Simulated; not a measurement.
**What a change does: single-point calculation on SiO2**

System: SiO2 (Pnnm, 6 atoms in the cell).
Method of run 1: DFT PBE, scalar-relativistic, plane waves, PAW, PAW set soft_1, no spin polarisation.

The structure derives from a Materials Project entry. Text and figures count atoms from 1; the logs count them from 0 in places.

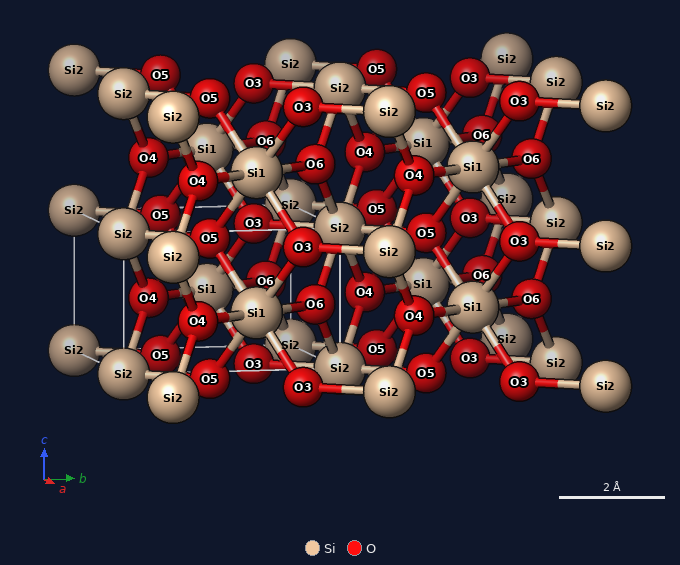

Fig. 1: The input geometry (ball-and-stick view of the cell of the calculation, set on other vectors, repeated 2 × 2 × 2, seen slightly off an axis; atoms are numbered from 1 in the order of the input). An atom can appear more than once, as a periodic image. Near neighbours in the periodic cell (some may lie outside the picture): Si has 6 O at 1.77 to 1.83 Å; O has 3 Si at 1.77 to 1.83 Å.

### The input, run 1
```yaml
crystal:
  lattice:
    - [4.2358788266, 0.0, 0.0]
    - [0.0, 4.1371828499, 0.0]
    - [0.0, 0.0, 2.6897743046]
  atoms:
    - { symbol: Si, position: [0.5, 0.5, 0.5] }
    - { symbol: Si, position: [0.0, 0.0, 0.0] }
    - { symbol: O, position: [0.6650682551, 0.7209573303, 0.0] }
    - { symbol: O, position: [0.1650682551, 0.7790426697, 0.5] }
    - { symbol: O, position: [0.3349317449, 0.2790426697, 0.0] }
    - { symbol: O, position: [0.8349317449, 0.2209573303, 0.5] }
basis:
  ecutwfc: 520.0
kpoints:
  mp_grid: { grid: [6, 6, 8] }
hamiltonian:
  xc: pbe
  pseudopotentials: { kind: paw, paw: { folder: soft_1 } }
scf:
  occupations: { method: gaussian, width: 0.05 }
output:
  forces: true
  stress: true
  eigenvalues: true
```

Launched with:
```bash
dft run input.yaml --threads 2 --pin off --max-ram 4096MiB --backend cpu --events-out ev --progress --plain --runs-dir out
```

Hardware: 2 threads of AMD EPYC (Zen 3), 32 GiB of memory available, shared host.

### Output, shortened to warnings, some set-up lines, iterations and results (run 1)
```
Basis set: ecut = 520 eV, 1243 PW (Γ), exchange–correlation on 64×64×48 points (8 copies of the dense FFT grid, shifted against one another)
Symmetry: 8 space group operations
k-points: 80 of 288
Initial density: superposition of atomic densities (chi_scale 0.1, normalization cell, long waves kept (reshape's long-wave potential 0.00 eV rms))
[...]
SCF iter   1: F=—  HF=-3549.056110 eV  |F-HF|=—  |Δ(HF+E_count)|=         —  Δρ=1.46e-1  dr2=8.15e0  ethr=3.10e-3  ⟨swp⟩=6.0  Hψ=9638  notcnv=0
SCF iter   2: F=—  HF=-3547.022853 eV  |F-HF|=—  |Δ(HF+E_count)|=    2.03e0  Δρ=6.65e-2  dr2=7.80e-1  ethr=3.10e-3  ⟨swp⟩=3.4  Hψ=4617  notcnv=0  defer=147
SCF iter   3: F=—  HF=-3546.864618 eV  |F-HF|=—  |Δ(HF+E_count)|=   1.58e-1  Δρ=2.37e-2  dr2=9.55e-2  ethr=2.44e-3  ⟨swp⟩=2.5  Hψ=3499  notcnv=0  defer=147
SCF iter   4: F=—  HF=-3546.896132 eV  |F-HF|=—  |Δ(HF+E_count)|=   3.15e-2  Δρ=1.75e-3  dr2=5.91e-4  ethr=2.98e-4  ⟨swp⟩=2.2  Hψ=2121  notcnv=0  defer=148
SCF iter   5: F=—  HF=-3546.896683 eV  |F-HF|=—  |Δ(HF+E_count)|=   5.51e-4  Δρ=2.56e-4  dr2=8.09e-6  ethr=1.85e-6  ⟨swp⟩=2.3  Hψ=2891  notcnv=0  defer=68
SCF iter   6: F=—  HF=-3546.896713 eV  |F-HF|=—  |Δ(HF+E_count)|=   2.99e-5  Δρ=2.49e-5  dr2=2.56e-7  ethr=2.53e-8  ⟨swp⟩=2.0  Hψ=2879  notcnv=0  defer=68
SCF iter   7: F=-3546.896713 eV  HF=-3546.896713 eV  |F-HF|=2.26e-9  |Δ(HF+E_count)|=   4.19e-8  Δρ=3.64e-6  dr2=3.19e-9  ethr=3.13e-10  ⟨swp⟩=10.4  Hψ=8828  notcnv=0
SCF 1 converged in 7 iterations: F = -3546.896713 eV  dr2 = 3.19e-9
SCF converged after 7 iterations
Free energy (F): -3546.896713 eV
Harris-Foulkes:  -3546.896713 eV  (|F-HF|=2.26e-9)
Internal energy: -3546.896713 eV  (E = F + TS)
E sigma→0 (E₀):  -3546.896713 eV
Fermi energy:    12.838793 eV
--- Per-component energies (eV) ---
  E_band       = 62.889344
  E_kinetic    = 785.265424
  E_local      = -1200.896654  (includes V_loc(G=0)·N_el)
  E_nonlocal   = 249.820035
  E_hartree    = 439.986403
  E_xc         = -404.865609
  E_vxc        = -469.344106  (∫ρ·V_xc dr)
  E_paw        = -1678.084988  (= ΣΔE_a)
  E_vpaw       = -181.927818  (= ΣTr[D̂ρ^β])
  E_aug_tail   = 0.000893  (compensation charges beyond the density's cutoff)
  E_ewald      = -1738.122216
  E_smearing   = -0.000000  (= −TS)
  E_closure    = -0.000000  (closes the sum)
  Σ components = -3546.896713   (vs F -3546.896713, Δ=0.00e0)
--- Forces (eV/Å), atoms counted from 1 ---
  atom   1  Si     0.00000000     0.00000000     0.00000000
  atom   2  Si     0.00000000     0.00000000     0.00000000
  atom   3  O      0.46820032    -0.22805483     0.00000000
  atom   4  O      0.46820032     0.22805483     0.00000000
  atom   5  O     -0.46820032     0.22805483     0.00000000
  atom   6  O     -0.46820032    -0.22805483     0.00000000
  max |Σ_I F_I| component: 5.55e-17 eV/Å
--- Stress (GPa, compression-positive) ---
        8.805775       0.000000       0.000000
        0.000000       3.627186       0.000000
        0.000000       0.000000       1.410391
  P = ⅓ Tr σ = 4.6145 GPa (46.145 kbar)
```

Run 2 used a changed input.

### The two runs side by side

| quantity | run 1 | run 2 |
| --- | --- | --- |
| outcome | converged | converged |
| free energy per atom (eV) | −591.1495 | −591.1371 |
| gap on the mesh (eV) | 5.61 | 6.06 |
| pressure (GPa) | 4.61 | 12.31 |
| volume per atom (Å³) | 7.86 | 7.67 |
| largest force (eV/Å) | 0.521 | 0.637 |
| SCF iterations | 7 | 7 |
| irreducible k-points | 80 | 80 |
| plane waves at Γ | 1243 | 1219 |
| wall time (shared host) | 3 s | 3 s |

Which change of the input explains these differences?

The change (lines with − go, lines with + come):
```diff
-    - [0.0, 4.1371828499, 0.0]
+    - [0.0, 4.0380632854, 0.0]
```

With the same functional and potentials, run 2 lies 12.4 meV per atom higher. The gap on the mesh goes from 5.61 to 6.06 eV. The pressure goes from 4.61 to 12.31 GPa. The largest force goes from 0.521 to 0.637 eV/Å. The volume per atom goes from 7.86 to 7.67 Å³. The number of SCF iterations is the same. The plane waves at Γ go from 1243 to 1219.

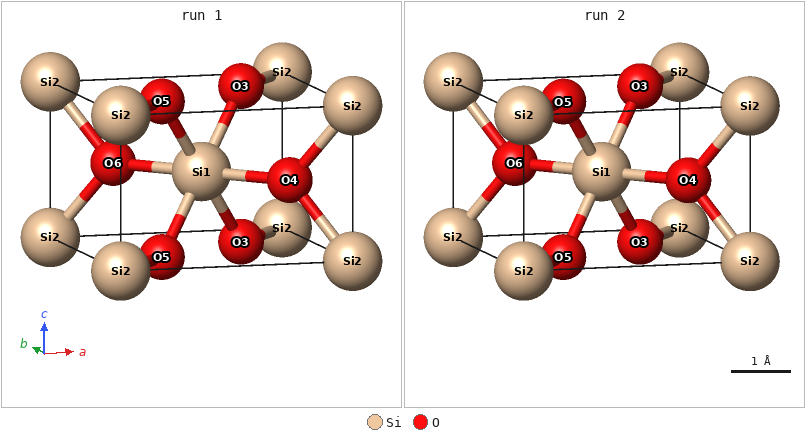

Fig. 2: The two input geometries at one scale (ball-and-stick view of the cell of the calculation, set on other vectors, seen slightly off an axis). No atom moves by more than 0.005 Å relative to the cell. The volume changes by −2.4 %, with a 4.137 → 4.038 Å (−2.4 %), b stays at 4.236 Å, c stays at 2.690 Å. Among the contacts that change: Si1–O4 1.829 → 1.812 Å, Si1–O3 1.770 → 1.759 Å.

### Output, shortened to warnings, some set-up lines, iterations and results (run 2)
```
Basis set: ecut = 520 eV, 1219 PW (Γ), exchange–correlation on 64×64×48 points (8 copies of the dense FFT grid, shifted against one another)
Symmetry: 8 space group operations
k-points: 80 of 288
Initial density: superposition of atomic densities (chi_scale 0.1, normalization cell, long waves kept (reshape's long-wave potential 0.00 eV rms))
[...]
SCF iter   1: F=—  HF=-3549.064126 eV  |F-HF|=—  |Δ(HF+E_count)|=         —  Δρ=1.51e-1  dr2=8.37e0  ethr=3.10e-3  ⟨swp⟩=6.0  Hψ=9658  notcnv=0
SCF iter   2: F=—  HF=-3546.935552 eV  |F-HF|=—  |Δ(HF+E_count)|=    2.13e0  Δρ=6.62e-2  dr2=7.39e-1  ethr=3.10e-3  ⟨swp⟩=3.5  Hψ=4699  notcnv=0  defer=148
SCF iter   3: F=—  HF=-3546.790236 eV  |F-HF|=—  |Δ(HF+E_count)|=   1.45e-1  Δρ=2.39e-2  dr2=9.45e-2  ethr=2.31e-3  ⟨swp⟩=2.5  Hψ=3465  notcnv=0  defer=148
SCF iter   4: F=—  HF=-3546.821792 eV  |F-HF|=—  |Δ(HF+E_count)|=   3.16e-2  Δρ=1.84e-3  dr2=6.35e-4  ethr=2.95e-4  ⟨swp⟩=2.1  Hψ=2135  notcnv=0  defer=148
SCF iter   5: F=—  HF=-3546.822375 eV  |F-HF|=—  |Δ(HF+E_count)|=   5.83e-4  Δρ=2.68e-4  dr2=8.58e-6  ethr=1.99e-6  ⟨swp⟩=2.2  Hψ=2809  notcnv=0  defer=68
SCF iter   6: F=—  HF=-3546.822428 eV  |F-HF|=—  |Δ(HF+E_count)|=   5.36e-5  Δρ=2.62e-5  dr2=3.29e-7  ethr=2.68e-8  ⟨swp⟩=2.0  Hψ=2895  notcnv=0  defer=68
SCF iter   7: F=-3546.822428 eV  HF=-3546.822428 eV  |F-HF|=1.64e-9  |Δ(HF+E_count)|=   4.96e-8  Δρ=3.84e-6  dr2=4.41e-9  ethr=3.13e-10  ⟨swp⟩=10.4  Hψ=8971  notcnv=0
SCF 1 converged in 7 iterations: F = -3546.822428 eV  dr2 = 4.41e-9
SCF converged after 7 iterations
Free energy (F): -3546.822428 eV
Harris-Foulkes:  -3546.822428 eV  (|F-HF|=1.64e-9)
Internal energy: -3546.822428 eV  (E = F + TS)
E sigma→0 (E₀):  -3546.822428 eV
Fermi energy:    13.382403 eV
--- Per-component energies (eV) ---
  E_band       = 72.596096
  E_kinetic    = 788.932418
  E_local      = -1183.527321  (includes V_loc(G=0)·N_el)
  E_nonlocal   = 250.650629
  E_hartree    = 434.925246
  E_xc         = -405.813475
  E_vxc        = -470.596743  (∫ρ·V_xc dr)
  E_paw        = -1678.737738  (= ΣΔE_a)
  E_vpaw       = -182.712795  (= ΣTr[D̂ρ^β])
  E_aug_tail   = 0.000915  (compensation charges beyond the density's cutoff)
  E_ewald      = -1753.253104
  E_smearing   = -0.000000  (= −TS)
  E_closure    = 0.000000  (closes the sum)
  Σ components = -3546.822428   (vs F -3546.822428, Δ=0.00e0)
--- Forces (eV/Å), atoms counted from 1 ---
  atom   1  Si     0.00000000     0.00000000     0.00000000
  atom   2  Si     0.00000000     0.00000000     0.00000000
  atom   3  O      0.63323838     0.07109795     0.00000000
  atom   4  O      0.63323838    -0.07109795     0.00000000
  atom   5  O     -0.63323838    -0.07109795     0.00000000
  atom   6  O     -0.63323838     0.07109795     0.00000000
  max |Σ_I F_I| component: 1.39e-17 eV/Å
--- Stress (GPa, compression-positive) ---
       13.620757       0.000000       0.000000
        0.000000      17.656526       0.000000
        0.000000       0.000000       5.663459
  P = ⅓ Tr σ = 12.3136 GPa (123.136 kbar)
```
